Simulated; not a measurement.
```cif
data_structure
_symmetry_space_group_name_H-M 'P 1'
_symmetry_Int_Tables_number 1
_cell_length_a 3.0236
_cell_length_b 3.0236
_cell_length_c 3.8300
_cell_angle_alpha 90.000
_cell_angle_beta 90.000
_cell_angle_gamma 120.000
_cell_volume 30.32
loop_
_atom_site_label
_atom_site_type_symbol
_atom_site_fract_x
_atom_site_fract_y
_atom_site_fract_z
_atom_site_occupancy
Ag1 Ag 0.00000 0.00000 0.00000 1
B1 B 0.33333 0.66667 0.50000 1
B2 B 0.66667 0.33333 0.50000 1
```

Space group P6/mmm; changed on purpose from its base cell (uniaxial strain along c, a, b and atoms relaxed: -3.0 %); computed without spin polarisation.

All numbers below come from an electronic-structure code, DFT PBEsol, scalar-relativistic, plane waves, PAW.

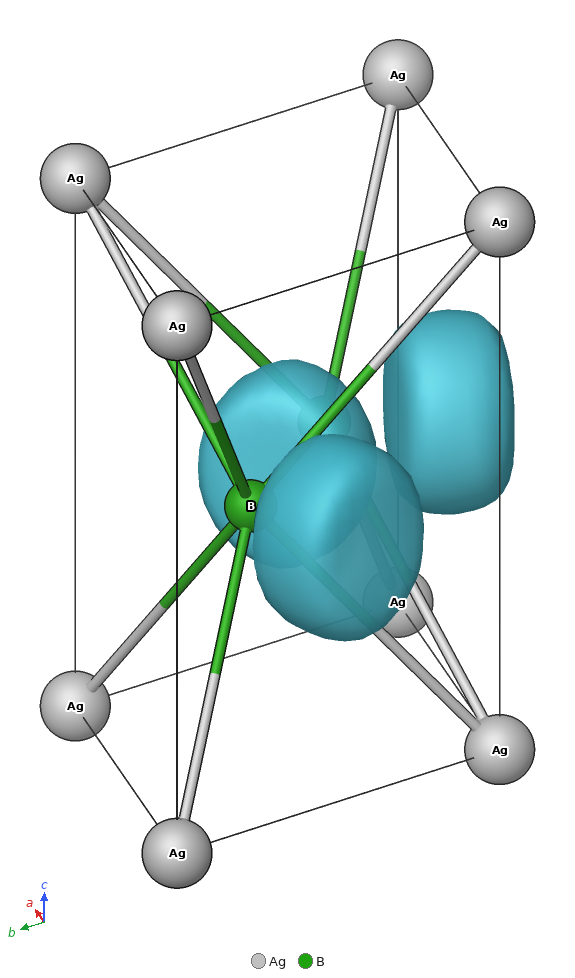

AgB$_{2}$. Isosurface of the electron localisation function at 0.7 (cyan), seen at an oblique angle. Only the valence region is drawn (cores and ρ < 0.01 e/Å³ removed). Sticks mark near contacts.

In a PAW calculation such maps are meaningful between the atoms, not at the nuclei.

What do the ELF domains correspond to?

Answer. The ELF exceeds this value in three regions between bonded B–B atoms, counted in one cell of 3 atoms. Any copies at cell faces, edges or corners count once.

Values along the shortest contacts:
B–B (1.75 Å): the ELF peaks at about 0.95 between the atoms. Ag–B (2.59 Å): the ELF peaks at about 0.55 in the valence shell of B, 0.8 Å from its nucleus, and drops to about 0.15 between the two atoms: no shared electron pair shows on this line.

Time and hardware: the PBEsol cell relaxation behind this (3 atoms in its input) needed 94 s of wall time on one thread of Arm Neoverse V1, with a peak memory of 0.61 GiB. The command was `dft run input.yaml --threads 1 --pin off --max-ram 2560MiB --backend cpu --events-out ev --progress --plain --runs-dir out`. The host was shared, and the program was a development build.
